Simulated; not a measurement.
# Calculations on HfRh3

### Vibrations

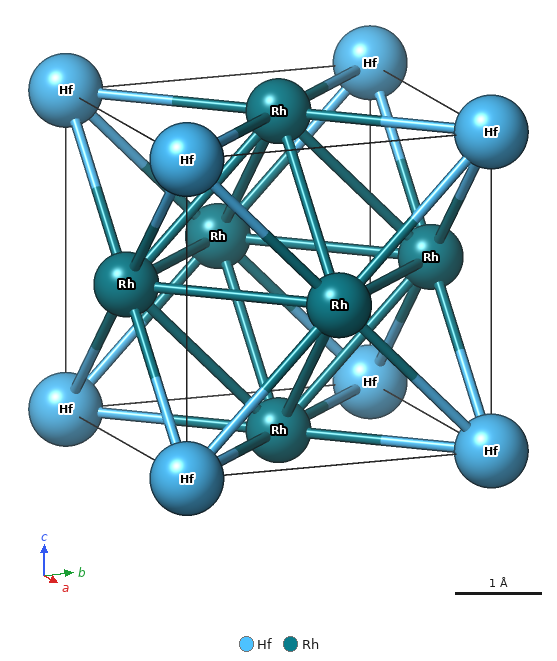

Phonons of crystalline HfRh3 at 0.98 times its rest volume, space group Pm-3m (No. 221), at the zone centre. Style: ball-and-stick. Shown: the cell of the calculation, slightly off an axis.

All numbers below come from DFT LDA, scalar-relativistic, plane waves, PAW.

The input:
```yaml
crystal:
  lattice:
    - [3.8407433486, 0.0, 0.0]
    - [0.0, 3.8407433486, 0.0]
    - [0.0, 0.0, 3.8407433486]
  atoms:
    - { symbol: Hf, position: [0.0, 0.0, 0.0] }
    - { symbol: Rh, position: [0.0, 0.5, 0.5] }
    - { symbol: Rh, position: [0.5, 0.0, 0.5] }
    - { symbol: Rh, position: [0.5, 0.5, 0.0] }
basis:
  ecutwfc: 420
kpoints:
  mp_grid: { grid: [12, 12, 12] }
hamiltonian:
  xc: lda
scf:
  occupations: { method: fermi_dirac, width: 0.15 }
output:
  eigenvalues: true
phonons:
  method: dfpt
  eigenvectors: true
```

Launched with:
```bash
dft run input.yaml --threads 1 --pin off --max-ram 3072MiB --backend cpu --events-out ev --progress --plain --runs-dir out
```

The frequencies depend somewhat on the k-mesh and the smearing.

**Give the spectrum at this point.**

The calculation's cell holds 4 atoms, so there are 9 optical modes, in 3 levels. The optical modes span 2T₁u + T₂u. No level is unstable.

```
level  symmetry  frequency (cm⁻¹)         activity
    1       T₁u               145  infrared-active
    2       T₂u               191           silent
    3       T₁u               227  infrared-active
```

In this calculation the crystal has no gap, so free carriers would screen its infrared response.

The modes drawn as arrows (one member of each degenerate set):

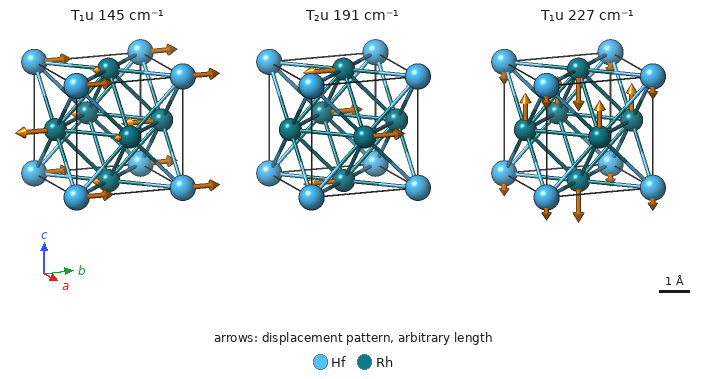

### One mode

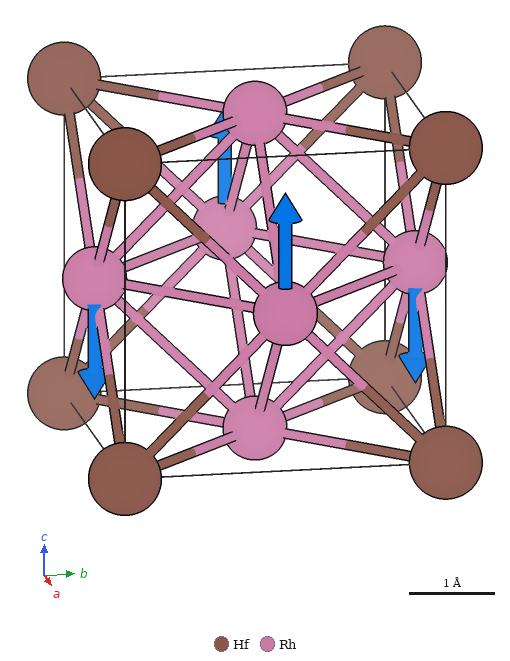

One vibrational mode of crystalline HfRh3 at the zone centre. The blue arrows are the displacements of the atoms (eigenvector over the root of the mass), of arbitrary overall length and sign. Style: ball-and-stick. Shown: the cell of the calculation, slightly off an axis.

Method: DFT LDA, scalar-relativistic, plane waves, PAW.

The input:
```yaml
crystal:
  lattice:
    - [3.8666951044, 0.0, 0.0]
    - [0.0, 3.8666951044, 0.0]
    - [0.0, 0.0, 3.8666951044]
  atoms:
    - { symbol: Hf, position: [0.0, 0.0, 0.0] }
    - { symbol: Rh, position: [0.0, 0.5, 0.5] }
    - { symbol: Rh, position: [0.5, 0.0, 0.5] }
    - { symbol: Rh, position: [0.5, 0.5, 0.0] }
basis:
  ecutwfc: 420
kpoints:
  mp_grid: { grid: [12, 12, 12] }
hamiltonian:
  xc: lda
scf:
  occupations: { method: fermi_dirac, width: 0.15 }
output:
  eigenvalues: true
phonons:
  method: dfpt
  eigenvectors: true
```

Command:
```bash
dft run input.yaml --threads 1 --pin off --max-ram 3072MiB --backend cpu --events-out ev --progress --plain --runs-dir out
```

The frequencies depend somewhat on the k-mesh and the smearing.

Q: What mode is this, and where does it lie in the spectrum?

A: This is the T₂u mode (triply degenerate; one member of the set is drawn) at 182 cm⁻¹, optical level 2 of 3, counted from below, silent by symmetry (neither infrared- nor Raman-active). The Hf atoms stay at rest; atoms of one kind move against one another, with no net shift of their sublattice.

### Softest mode

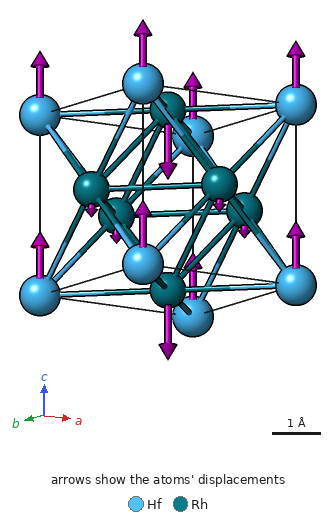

The lowest optical mode of a crystal of HfRh3 relaxed at 3 GPa, space group Pm-3m (No. 221), at the zone centre. The purple arrows give the relative displacements of the atoms. The picture is a ball-and-stick view of the cell of the calculation, seen from a free direction.

Theory: DFT LDA, scalar-relativistic, plane waves, PAW.

Input file:
```yaml
crystal:
  lattice:
    - [3.8523211232, 0.0, 0.0]
    - [0.0, 3.8523211232, 0.0]
    - [0.0, 0.0, 3.8523211232]
  atoms:
    - { symbol: Hf, position: [0.0, 0.0, 0.0] }
    - { symbol: Rh, position: [0.0, 0.5, 0.5] }
    - { symbol: Rh, position: [0.5, 0.0, 0.5] }
    - { symbol: Rh, position: [0.5, 0.5, 0.0] }
basis:
  ecutwfc: 420
kpoints:
  mp_grid: { grid: [12, 12, 12] }
hamiltonian:
  xc: lda
scf:
  occupations: { method: fermi_dirac, width: 0.15 }
output:
  eigenvalues: true
phonons:
  method: dfpt
  eigenvectors: true
```

Launched with:
```bash
dft run input.yaml --threads 1 --pin off --max-ram 3072MiB --backend cpu --events-out ev --progress --plain --runs-dir out
```

The frequencies depend somewhat on the k-mesh and the smearing.

**Is the structure stable against all modes at this point?**

Yes: this softest mode has a real frequency, and so have all others here. That speaks for this wave vector alone: the rest of the zone isn't judged here. This is the T₁u mode (triply degenerate; one member of the set is drawn) at 142 cm⁻¹, the lowest optical level, infrared-active by symmetry. All motion is along c; the kinetic energy is shared as Hf 53 %, Rh 47 %. In this calculation the crystal has no gap, so free carriers would screen its infrared response.

Cost: 3 timed runs behind this (LDA phonon) took 3.2 to 15 min of wall time each, on one thread of AMD EPYC 9R45 (Zen 5) or Intel Xeon Platinum 8259CL (Skylake/Cascade Lake). The hosts were shared, so the times are rough. The program was a development build.
